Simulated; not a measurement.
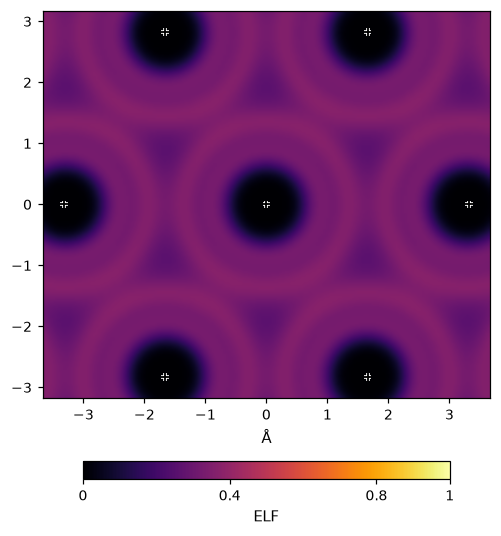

The ELF on a plane through atoms (crosses mark nuclei in the plane).

Theory: Kohn-Sham DFT of a periodic cell, r2SCAN, built-in PAW.

Candidates:
A. CuO, a = 4.12 Å, b = 4.12 Å, c = 3.85 Å, α = 90.00°, β = 90.00°, γ = 90.00°. Space group P4/mmm; a cell that goes back to a database of computed crystals (as listed there, or changed since), not necessarily the ambient phase.
B. Sn, a = 3.32 Å, b = 3.32 Å, c = 4.58 Å, α = 90.00°, β = 90.00°, γ = 90.00°. Space group I4/mmm; a cell that goes back to a database of computed crystals (as listed there, or changed since), not necessarily the ambient phase; computed pressure about 5 GPa in this cell.

**Which candidate gave the map?**

Candidate B: Sn on the (101) plane of the conventional cell, which holds Sn. Sn–Sn (3.28 Å): the ELF is about 0.35 at the midpoint.

Timing: of two timed runs behind this (r2SCAN cell relaxation), the shorter needed 48 s of wall time and the longer 9.8 min, on 2 threads of Arm Neoverse V1 or Arm Neoverse V2. The hosts were shared with other jobs. The program was a development build.
